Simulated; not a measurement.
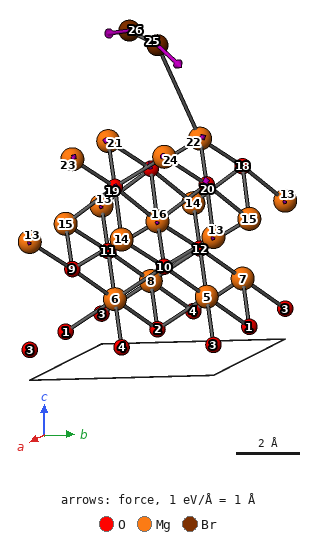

Starting geometry of a slab of composition Mg6BrO6 (cut from the Fm-3m phase) with the computed forces as purple arrows. The picture is a ball-and-stick view of the cell of the calculation, outlined in the plane, without the vacuum (origin shifted), seen slightly off an axis.

Case: 1 Br2 a cell, flat, over a hollow Mg-Mg-Mg site. The slab is the (1 1 1) face of MgO with Br2 on it. 12 atoms are held fixed.

Theory: DFT PBE+D3(BJ), scalar-relativistic, plane waves, PAW. (plane-wave cutoff 420 eV; k-point mesh 3 × 3 × 1; occupations gaussian; smearing width 0.05 eV; no spin polarisation; dipole correction; atoms relaxed in a fixed cell; force threshold 0.04 eV/Å; at most 100 steps)

Is this structure relaxed? If not, where do the atoms go?

Answer. It isn't relaxed: the largest force vector, on a Br atom, is 1.71 eV/Å. The final displacements follow the starting forces only in part (cosine between the two patterns 0.37). Over 16 geometry steps the energy falls by 4.936 eV per cell of the calculation. The largest force component goes from 1.3 to 0.013 eV/Å. The atom that moves furthest is a Br atom (2.15 Å at 52° to the normal (−c side)). By element the largest moves are Br 2.15 Å, Mg 0.04 Å, O 0.02 Å. The lattice vectors keep their values. Near-neighbour distances that change, for instance: Br–Mg 4.764 → 2.646 Å, Br–Mg 4.209 → 2.604 Å, Br–Mg 3.704 → 2.604 Å, Br–Mg 3.720 → 2.634 Å. New bonds form, among them: Br–Mg (3.70 → 2.60 Å), Br–Mg (3.72 → 2.63 Å), Br–Mg (4.21 → 2.60 Å), Br–Mg (4.76 → 2.65 Å). Bonds break, among them: Br–Br (2.38 → 3.43 Å). Bond angles that change, for instance: Mg–O–Mg 175.1° → 172.8°, Mg–O–Mg 92.5° → 94.8°. The run may lie on a higher electronic state than the lowest, so the end point isn't shown to be the ground-state structure.

Limits of the set-up: the periodic images lie only 6.0 Å apart, so the values are limited by the cell's size.

Timing: the PBE+D3(BJ) relaxation behind this (26 atoms in its input) took 6.2 min (wall time) on 4 threads of Arm Neoverse V2, with a peak memory of 2 GiB. Launch command: `dft run input.yaml --threads 4 --pin off --max-ram 10240MiB --backend cpu --events-out ev --progress --plain --runs-dir out`. The host was shared, so the time is rough. The program was a development build.
